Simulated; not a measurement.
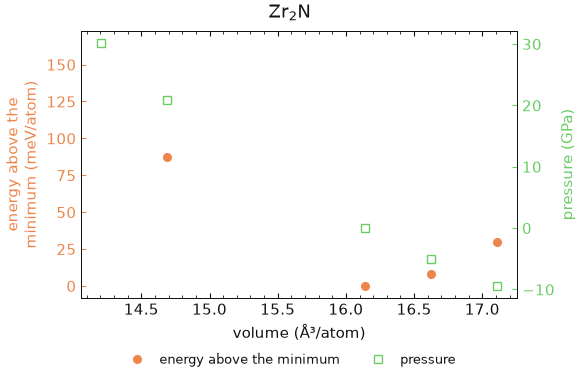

Plotted: energy above the minimum and pressure against volume for Zr₂N, space group P4_2/mnm (No. 136).

Cell as given: a = 5.417 Å, b = 5.417 Å, c = 3.300 Å, α = 90.00°, β = 90.00°, γ = 90.00°; 6 atoms.

Computed with an electronic-structure code: third-order Birch-Murnaghan fit to density functional energies at scaled volumes of the given relaxed cell, shape and atoms relaxed at each volume (as far as symmetry leaves them free); energies count from the fitted minimum; plane waves with PAW datasets, Γ-centred k mesh. Level: r2SCAN, no spin polarisation.

wave cutoff 500 eV; k mesh 8×8×10; occupations Gaussian; smearing width 0.1 eV.

The points at volume 15.173 Å³/atom and 15.657 Å³/atom are left out of the plot. What values does the calculation give there?

```tsv
volume (Å³/atom)	energy above the minimum (meV/atom)	pressure (GPa)
15.173	36.9	12.86
15.657	8.8	5.94
```

Cost: 7 of the runs behind this (inputs of 6 atoms) needed 2 to 3.5 min of wall time each (median 2.5 min), on one thread of AMD EPYC 7R43 (Zen 3) or Intel Xeon Platinum 8375C (Ice Lake). The hosts were shared with other jobs. The program was a development build.
